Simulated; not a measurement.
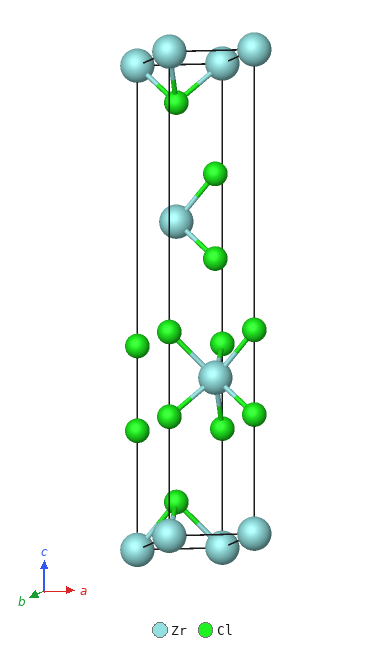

Crystal structure, ball-and-stick style, seen from a general direction. The frame is the conventional unit cell; atoms at its boundary are shown with their periodic copies.

ZrCl2, space group R3m (No. 160), a = 3.38 Å, b = 3.38 Å, c = 19.38 Å, α = 90.00°, β = 90.00°, γ = 120.00°.

Run with an electronic-structure code, DFT r2SCAN, scalar-relativistic, plane waves, PAW and these settings: a cutoff energy of 500 eV, k-points about 0.24 Å⁻¹ apart, Gaussian smearing of 0.05 eV, no spin polarisation.

Question: Metal or not?

Answer: A semiconductor at this level, with a gap of 1.07 eV on the k-mesh (the true edges may lie between mesh points, so the gap can be somewhat smaller).

Question: What is the pressure at this volume?

Answer: The computed pressure is 2.2 GPa (compressed: it would expand).

The cell started as a structure as deposited in the Crystallography Open Database. Earlier steps of the study may have refined or changed the cell and positions. The program was used for an electronic-structure calculation on it.

The r2SCAN single point behind this (3 atoms in its input) needed 36 s on one thread (processor not recorded). The program was a development build.
